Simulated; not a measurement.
**Energy of MoSi$_{2}$ along a shift of atoms along one path**

System: MoSi$_{2}$ (C2/m, 3 atoms in the cell).
Method: DFT PBEsol, scalar-relativistic, plane waves, PAW, no spin polarisation.

The 7 runs differ only in the geometry, by a shift of atoms along one path in a fixed cell. The shift s is measured from run 4: Si1 moves along the Cartesian direction (−1.00, 0.00, 0.00), and Si2 with it in fixed proportion. The structure derives from an entry of the Crystallography Open Database.

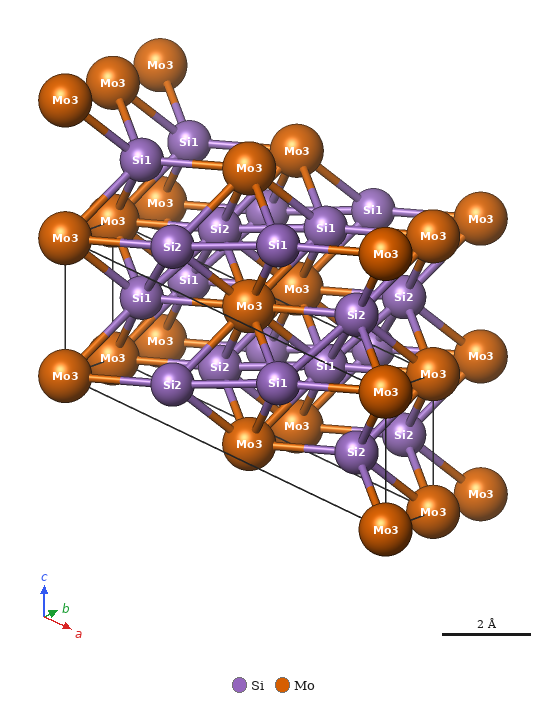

Figure 1. The structure of run 4 (ball-and-stick view of the cell 2 times as large as that of the calculation, set on its symmetry axes, repeated 1 × 2 × 2, seen slightly off an axis; atoms are numbered from 1 in the order of the input). An atom can appear more than once, as a periodic image.

## Input of run 4
```yaml
crystal:
  lattice:
    - [-1.5950350805, 1.5950350805, 3.910692]
    - [1.5950350805, -1.5950350805, 3.910692]
    - [1.5950350805, 1.5950350805, -3.910692]
  atoms:
    - { symbol: Si, position: [0.3350596655, 0.3115492108, -0.0235104547] }
    - { symbol: Si, position: [0.6649403345, 0.6884507892, 0.0235104547] }
    - { symbol: Mo, position: [0.0, 0.0, 0.0] }
basis:
  ecutwfc: 420
kpoints:
  mp_grid: { grid: [20, 20, 20] }
hamiltonian:
  xc: pbesol
scf:
  occupations: { method: gaussian, width: 0.15 }
output:
  forces: true
  stress: true
  eigenvalues: true
```

Command:
```bash
dft run input.yaml --threads 2 --pin off --max-ram 5120MiB --backend cpu --events-out ev --progress --plain --runs-dir out
```

Lattice vectors (Å) and fractional positions of run 4:
```
  -1.595035    1.595035    3.910692
   1.595035   -1.595035    3.910692
   1.595035    1.595035   -3.910692
Si  0.335060  0.311549 -0.023510
Si  0.664940  0.688451  0.023510
Mo  0.000000  0.000000  0.000000
```

Run 3 differs from it as follows:
```diff
-    - { symbol: Si, position: [0.3350596655, 0.3115492108, -0.0235104547] }
-    - { symbol: Si, position: [0.6649403345, 0.6884507892, 0.0235104547] }
+    - { symbol: Si, position: [0.3350596655, 0.3272228473, -0.0078368182] }
+    - { symbol: Si, position: [0.6649403345, 0.6727771527, 0.0078368182] }
```

## Results, with one run withheld

```csv
run,shift s of Si1 (Å),"free energy per atom, from the lowest run given (meV)",pressure (GPa),force along the path (eV/Å)
1,−0.2750,131.77,5.36,4.599
2,−0.1750,16.74,1.36,2.297
3,−0.0500,?,?,?
4,0.0000,0.00,0.76,−1.721
5,0.0500,38.29,2.12,−2.875
6,0.0750,64.65,3.04,−3.452
7,0.1000,95.82,4.12,−4.028
```

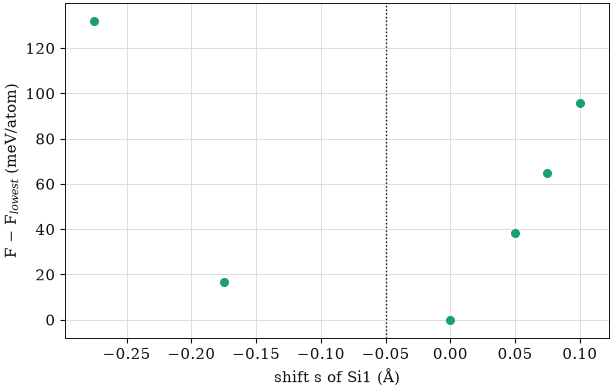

Figure 2. Free energy per atom of the runs given; the dotted line marks run 3.

Fit the runs given and predict run 3.

A cubic polynomial in the coordinate, fitted to the 6 runs given, misses them by at most 0.02 meV per atom. With x = s + 0.0375, it reads F = −16.195 + 287.55 x + 3833.1 x² − 3.3681 x³ (meV per atom). At run 3 it gives −19.19 meV per atom, and the run itself gives −19.11. The slope of the fit gives a force −dF/ds of −0.575 eV/Å along the path (summed over the atoms that move), and the printed forces give −0.573 eV/Å. The fit has its minimum at s = −0.0750 Å.

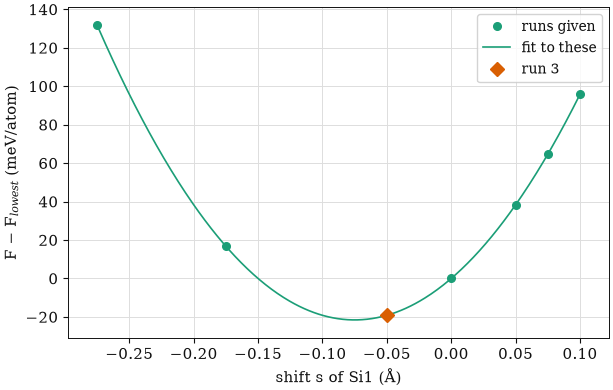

Figure 3. The fit and the withheld run.

## Output, shortened to warnings, some set-up lines, iterations and results (run 3)
```
Basis set: ecut = 420 eV, 769 PW (Γ), FFT grids on a1+a3, a2+a3, a3, exchange–correlation on 48×48×64 points (8 copies of the dense FFT grid, shifted against one another)
Symmetry: 4 space group operations
k-points: 2112 of 8000
Initial density: superposition of atomic densities (neutral atoms: chi_scale 0, normalization atom), corrected by the library's trained network
[...]
SCF iter   1: F=—  HF=-6142.262787 eV  |F-HF|=—  |Δ(HF+E_count)|=         —  Δρ=5.24e-3  dr2=7.90e-3  ethr=1.77e-3  ⟨swp⟩=5.0  Hψ=178100  notcnv=0
SCF iter   2: F=—  HF=-6142.261310 eV  |F-HF|=—  |Δ(HF+E_count)|=   1.48e-3  Δρ=2.64e-3  dr2=1.86e-3  ethr=3.59e-5  ⟨swp⟩=1.2  Hψ=50142  notcnv=0
SCF iter   3: F=—  HF=-6142.260889 eV  |F-HF|=—  |Δ(HF+E_count)|=   4.21e-4  Δρ=6.25e-4  dr2=1.76e-4  ethr=8.44e-6  ⟨swp⟩=2.0  Hψ=52976  notcnv=0
SCF iter   4: F=—  HF=-6142.260845 eV  |F-HF|=—  |Δ(HF+E_count)|=   4.38e-5  Δρ=1.26e-4  dr2=5.92e-6  ethr=7.99e-7  ⟨swp⟩=2.6  Hψ=47603  notcnv=0
SCF iter   5: F=—  HF=-6142.260841 eV  |F-HF|=—  |Δ(HF+E_count)|=   4.30e-6  Δρ=2.13e-5  dr2=1.69e-7  ethr=2.69e-8  ⟨swp⟩=2.0  Hψ=44115  notcnv=0
SCF iter   6: F=-6142.260841 eV  HF=-6142.260841 eV  |F-HF|=1.18e-9  |Δ(HF+E_count)|=   2.34e-8  Δρ=3.05e-6  dr2=2.79e-9  ethr=4.55e-10  ⟨swp⟩=4.8  Hψ=127211  notcnv=0
SCF 1 converged in 6 iterations: F = -6142.260841 eV  dr2 = 2.79e-9
SCF converged after 6 iterations
Free energy (F): -6142.260841 eV
Harris-Foulkes:  -6142.260841 eV  (|F-HF|=1.18e-9)
Internal energy: -6142.258193 eV  (E = F + TS)
E sigma→0 (E₀):  -6142.259517 eV
Entropy (-TS):   -0.002648 eV (-0.883 meV/atom)
Fermi energy:    16.077182 eV
--- Per-component energies (eV) ---
  E_band       = -44.057723
  E_kinetic    = 532.277358
  E_local      = -1144.397964  (includes V_loc(G=0)·N_el)
  E_nonlocal   = 194.901215
  E_hartree    = 426.284626
  E_xc         = -297.055302
  E_vxc        = -329.143355  (∫ρ·V_xc dr)
  E_paw        = -4141.769694  (= ΣΔE_a)
  E_vpaw       = -150.262840  (= ΣTr[D̂ρ^β])
  E_aug_tail   = 0.000043  (compensation charges beyond the density's cutoff)
  E_ewald      = -1712.770894
  E_core_change = 0.272421  (= ΣΔE_core)
  E_smearing   = -0.002648  (= −TS)
  E_closure    = -0.000000  (closes the sum)
  Σ components = -6142.260841   (vs F -6142.260841, Δ=0.00e0)
--- Forces (eV/Å), atoms counted from 1 ---
  atom   1  Si     0.28634836     0.00000000     0.00938379
  atom   2  Si    -0.28634836     0.00000000    -0.00938379
  atom   3  Mo     0.00000000     0.00000000     0.00000000
  max |Σ_I F_I| component: 0.00e0 eV/Å
--- Stress (GPa, compression-positive) ---
        0.061019       0.000000      -0.317410
        0.000000       0.149819       0.000000
       -0.317410       0.000000       0.028582
  P = ⅓ Tr σ = 0.0798 GPa (0.798 kbar)
```

Timing: 7 timed runs behind this (PBEsol single point; inputs of 3 atoms) needed 25 to 28 s of wall time each (median 26 s), on 2 threads of Arm Neoverse V2. The hosts were shared, so the times are rough. The program was a development build.
